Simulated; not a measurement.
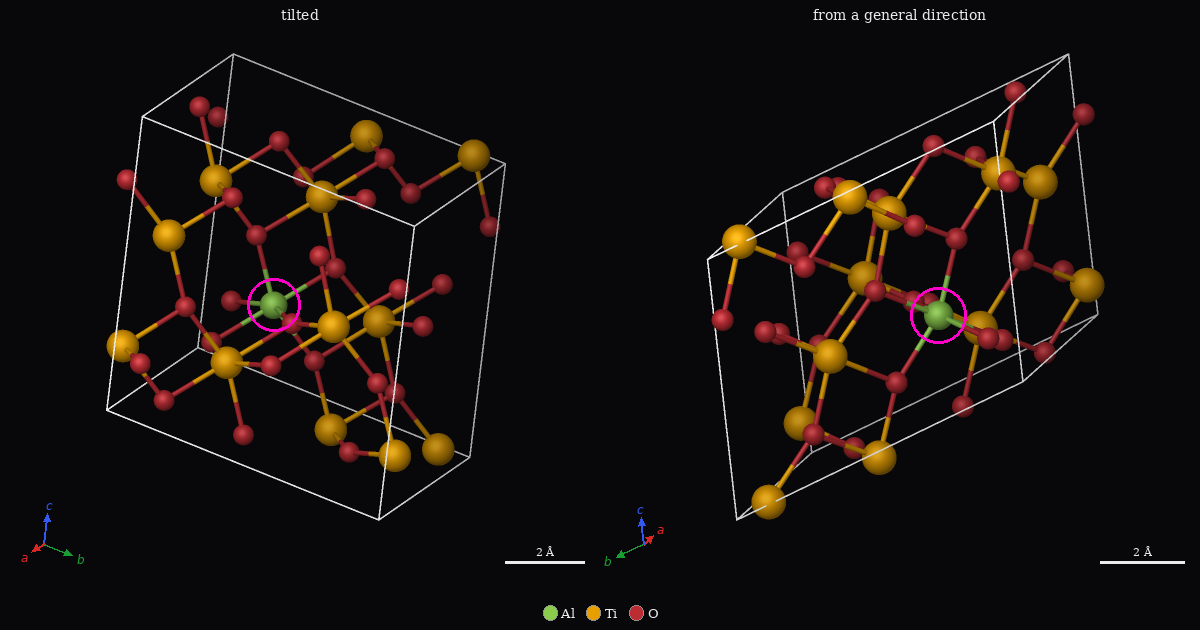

Structure drawing (ball-and-stick), viewed slightly off an axis and from a general direction. The edges of the supercell are marked. The host is TiO₂, in a cell of 30 sites, and the cell carries a charge of -1. A ring marks the defect's site.

Question: Name the defect and give its surroundings.

Answer: Aluminium on a titanium site (a substitutional impurity). It is bonded to six O in a distorted octahedral arrangement at about 1.9 Å. Some metal-metal contacts may not be counted.

The atoms were relaxed in the host's cell with DFT PBEsol, scalar-relativistic, plane waves, PAW.

The PBEsol relaxation behind this (30 atoms in its input) took 17 s on 8 threads of Arm Neoverse V1, with a peak memory of 1 GiB. The machine was shared with other jobs. The program was a development build.
